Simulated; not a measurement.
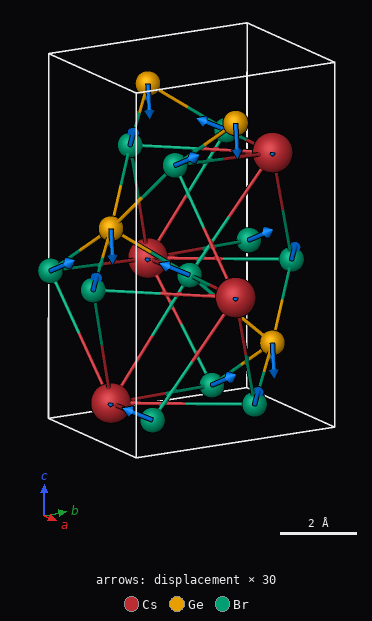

This is a relaxation of crystalline CsGeBr₃ (built on the database structure type). The starting structure is drawn; blue arrows show the displacements (the part carried along by the change of the cell is left out), magnified 30 times.

Style: ball-and-stick. Shown: the larger cell on standard axes (3 times the calculation's cell), slightly off an axis.

Level of theory: DFT, r2SCAN+rVV10, plane waves, PAW. (plane-wave cutoff 500 eV; k-point mesh 4 × 4 × 4; occupations fermi dirac; smearing width 0.03 eV; no spin polarisation; cell and atoms relaxed; force threshold 0.01 eV/Å; at most 120 steps)

### What happened in the run?

Over 4 accepted moves (5 points after the start) the energy falls by 1.9 meV per atom. The largest force component goes from 0.12 to 0.0037 eV/Å. Pressure: 0.17 GPa at the start and 0.00 GPa at the end. At 1 point the geometry stayed and the basis and grid were re-selected for the new cell (energy shift of 0.1 meV per atom at most each time). The largest moves relative to the cell, 0.033 Å, are those of Ge and Br atoms. Largest moves by element: Ge 0.033 Å, Br 0.033 Å, Cs 0.004 Å. The drawn cell changes as follows: a 7.791 → 7.852 Å (+0.8 %), b 7.802 → 7.854 Å (+0.7 %), c 9.798 → 9.902 Å (+1.1 %); the volume changes by +2.6 %. Near-neighbour distances that change, for instance: Br–Ge 3.006 → 3.086 Å, Br–Cs 3.935 → 3.981 Å, Br–Cs 3.990 → 4.030 Å, Br–Cs 3.895 → 3.928 Å. Within 0.06 Å the space group is R3m at the start and R3m at the end; at a tighter tolerance small leftover displacements or strains of the cell lower it.

Cost: the r2SCAN+rVV10 relaxation behind this (5 atoms in its input) took 2.1 min (wall time) on 2 threads of Arm Neoverse V1, with a peak memory of 0.91 GiB. Launch command: `dft run input.yaml --threads 2 --pin off --max-ram 2211MiB --backend cpu --events-out ev --progress --plain --runs-dir out`. The host was shared with other jobs. The program was a development build.
